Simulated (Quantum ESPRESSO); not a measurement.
# Single-point calculation, with input and output: W

- system: W (Fm-3m, 1 atom in the cell)
- method: Kohn-Sham DFT of a periodic cell, r2SCAN, SG15 PBE 1.2, no spin polarisation (Quantum ESPRESSO 7.5)

The structure derives from an entry of the Crystallography Open Database. The volume is scaled by 1.02.

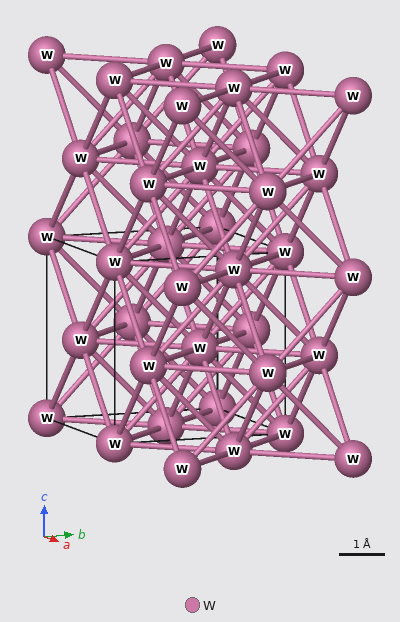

The input geometry (ball-and-stick view of the cell 4 times as large as that of the calculation, set on its symmetry axes, repeated 2 × 1 × 2, seen slightly off an axis). An atom can appear more than once, as a periodic image.

Input:
```
&CONTROL
  calculation = 'scf'
  prefix = 'pwscf'
  outdir = './tmp'
  pseudo_dir = './pseudo'
  tstress = .true.
  disk_io = 'nowf'
/
&SYSTEM
  ibrav = 0
  nat = 1
  ntyp = 1
  ecutwfc = 75
  nbnd = 21
  input_dft = 'r2scan'
  occupations = 'smearing'
  smearing = 'fd'
  degauss = 0.00367493
  nosym = .true.
  nr1 = 32
  nr2 = 32
  nr3 = 32
/
&ELECTRONS
  conv_thr = 1d-08
  electron_maxstep = 120
  mixing_beta = 0.5
/
ATOMIC_SPECIES
W    183.8400 W_ONCV_PBE-1.2.upf
CELL_PARAMETERS angstrom
   0.0000000000    2.0434441004    2.0434441004
   2.0434441004    0.0000000000    2.0434441004
   2.0434441004    2.0434441004    0.0000000000
ATOMIC_POSITIONS crystal
W      0.0000000000    0.0000000000    0.0000000000
K_POINTS automatic
8 8 8 0 0 0
```

Launch command:
```bash
OMP_NUM_THREADS=1 mpirun -n 2 pw.x -nk 2 -in pw.in > pw.out
```

Output:
```
This program is part of the open-source Quantum ESPRESSO suite
     for quantum simulation of materials; please cite
         "P. Giannozzi et al., J. Phys.:Condens. Matter 21 395502 (2009);
         "P. Giannozzi et al., J. Phys.:Condens. Matter 29 465901 (2017);
         "P. Giannozzi et al., J. Chem. Phys. 152 154105 (2020);
          URL
     in publications or presentations arising from this work. More details at

     IMPORTANT: XC functional enforced from input :
     Exchange-correlation= R2SCAN
                           (   0   0   0   0   0 497 498)
     Any further DFT definition will be discarded
     Please, verify this is what you really want

     K-points division:     npool     =       2
     Subspace diagonalization in iterative solution of the eigenvalue problem:
     a serial algorithm will be used

     G-vector sticks info
     --------------------
     sticks:   dense  smooth     PW     G-vecs:    dense   smooth      PW
     Sum         613     613    199                10081    10081    1837

     Using Slab Decomposition

     bravais-lattice index     =            0
     lattice parameter (alat)  =       5.4611  a.u.
     unit-cell volume          =     115.1635 (a.u.)^3
     number of atoms/cell      =            1
     number of atomic types    =            1
     number of electrons       =        28.00
     number of Kohn-Sham states=           21
     kinetic-energy cutoff     =      75.0000  Ry
     charge density cutoff     =     300.0000  Ry
     scf convergence threshold =      1.0E-08
     mixing beta               =       0.5000
     number of iterations used =            8  plain     mixing
     Exchange-correlation= R2SCAN
                           (   0   0   0   0   0 497 498)

     celldm(1)=   5.461056  celldm(2)=   0.000000  celldm(3)=   0.000000
     celldm(4)=   0.000000  celldm(5)=   0.000000  celldm(6)=   0.000000

     crystal axes: (cart. coord. in units of alat)
               a(1) = (   0.000000   0.707107   0.707107 )
               a(2) = (   0.707107   0.000000   0.707107 )
               a(3) = (   0.707107   0.707107   0.000000 )

     reciprocal axes: (cart. coord. in units 2 pi/alat)
               b(1) = ( -0.707107  0.707107  0.707107 )
               b(2) = (  0.707107 -0.707107  0.707107 )
               b(3) = (  0.707107  0.707107 -0.707107 )

     PseudoPot. # 1 for W  read from file:
     W_ONCV_PBE-1.2.upf
     Pseudo is Norm-conserving, Zval = 28.0
     Generated using ONCVPSP code by D. R. Hamann
     Using radial grid of  602 points,  8 beta functions with:
                l(1) =   0
                l(2) =   0
                l(3) =   1
                l(4) =   1
                l(5) =   2
                l(6) =   2
                l(7) =   3
                l(8) =   3

     atomic species   valence    mass     pseudopotential
     W                28.00   183.84000     W ( 1.00)

     No symmetry found

   Cartesian axes

     site n.     atom                  positions (alat units)
         1        W      tau(   1) = (   0.0000000   0.0000000   0.0000000  )

     number of k points=   260  Fermi-Dirac smearing, width (Ry)=  0.0037

     Number of k-points >= 100: set verbosity='high' to print them.

     Dense  grid:    10081 G-vectors     FFT dimensions: (  32,  32,  32)

     WARNING: libxc functional with ID  497 depends
      on external parameters: check the user_guide of
      QE if you need to modify them or to check their
      default values.

     WARNING: libxc functional with ID  498 depends
      on external parameters: check the user_guide of
      QE if you need to modify them or to check their
      default values.

     Initial potential from superposition of free atoms

     starting charge      27.9330, renormalised to      28.0000
     Starting wfcs are random

     Self-consistent Calculation

     iteration #  1     ecut=    75.00 Ry     beta= 0.50
     Davidson diagonalization with overlap
     ethr =  1.00E-02,  avg # of iterations =  8.1

     total energy              =    -542.52786748 Ry
     estimated scf accuracy    <      48.55483894 Ry

     iteration #  2     ecut=    75.00 Ry     beta= 0.50
     Davidson diagonalization with overlap
     ethr =  1.00E-02,  avg # of iterations =  1.0

     total energy              =    -542.74605922 Ry
     estimated scf accuracy    <      14.52885740 Ry

     iteration #  3     ecut=    75.00 Ry     beta= 0.50
     Davidson diagonalization with overlap
     ethr =  1.00E-02,  avg # of iterations =  1.0

     total energy              =    -542.75605490 Ry
     estimated scf accuracy    <       0.07639291 Ry

     iteration #  4     ecut=    75.00 Ry     beta= 0.50
     Davidson diagonalization with overlap
     ethr =  2.73E-04,  avg # of iterations =  1.2

     total energy              =    -542.75672099 Ry
     estimated scf accuracy    <       0.00129738 Ry

     iteration #  5     ecut=    75.00 Ry     beta= 0.50
     Davidson diagonalization with overlap
     ethr =  4.63E-06,  avg # of iterations =  2.9

     total energy              =    -542.75674128 Ry
     estimated scf accuracy    <       0.00019736 Ry

     iteration #  6     ecut=    75.00 Ry     beta= 0.50
     Davidson diagonalization with overlap
     ethr =  7.05E-07,  avg # of iterations =  1.1

     total energy              =    -542.75674858 Ry
     estimated scf accuracy    <       0.00003404 Ry

     iteration #  7     ecut=    75.00 Ry     beta= 0.50
     Davidson diagonalization with overlap
     ethr =  1.22E-07,  avg # of iterations =  1.0

     total energy              =    -542.75674880 Ry
     estimated scf accuracy    <       0.00000033 Ry

     iteration #  8     ecut=    75.00 Ry     beta= 0.50
     Davidson diagonalization with overlap
     ethr =  1.18E-09,  avg # of iterations =  2.0

     total energy              =    -542.75674883 Ry
     estimated scf accuracy    <       0.00000009 Ry

     iteration #  9     ecut=    75.00 Ry     beta= 0.50
     Davidson diagonalization with overlap
     ethr =  3.11E-10,  avg # of iterations =  1.0

     End of self-consistent calculation

     Number of k-points >= 100: set verbosity='high' to print the bands.

     the Fermi energy is    31.6165 ev

!    total energy              =    -542.75674884 Ry
     estimated scf accuracy    <          3.1E-09 Ry
     smearing contrib. (-TS)   =      -0.00090246 Ry
     internal energy E=F+TS    =    -542.75584638 Ry

     The total energy is F=E-TS. E is the sum of the following terms:
     one-electron contribution =    -137.03761229 Ry
     hartree contribution      =     101.13018517 Ry
     xc contribution           =     -41.42234104 Ry
     ewald contribution        =    -465.42607822 Ry

     convergence has been achieved in   9 iterations

     Computing stress (Cartesian axis) and pressure

          total   stress  (Ry/bohr**3)                   (kbar)     P=     -234.06
  -0.00159113   0.00000000   0.00000000         -234.06        0.00        0.00
   0.00000000  -0.00159113  -0.00000000            0.00     -234.06       -0.00
   0.00000000  -0.00000000  -0.00159113            0.00       -0.00     -234.06

=------------------------------------------------------------------------------=
   JOB DONE.
=------------------------------------------------------------------------------=
```

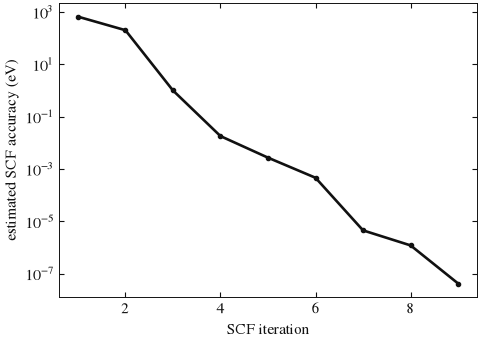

Convergence of the self-consistent field: estimated SCF accuracy against the iteration. The field takes 9 iterations in all.

Summary:

```tsv
quantity	value
outcome	converged
space group (tolerance 0.01 Å)	Fm-3m (225)
electrons treated	28
free energy	−7384.5818 eV
Fermi energy	31.616 eV
gap on the k-point mesh	none (metallic)
pressure	−23.41 GPa
hardware	2 threads of Intel Xeon (Granite Rapids), 192 GiB of memory available, shared host
wall time	75 s (CPU time 2.5 min)
peak memory	0.22 GiB
```

Notes:

Further notes kept with the run: potentials made for another functional. Points of doubt noted for this run: coarse mesh; potentials made for another functional. Spin–orbit coupling is left out, which matters for W. The cell is under a tension of 23 GPa at this level, so it is not at its volume of zero pressure.
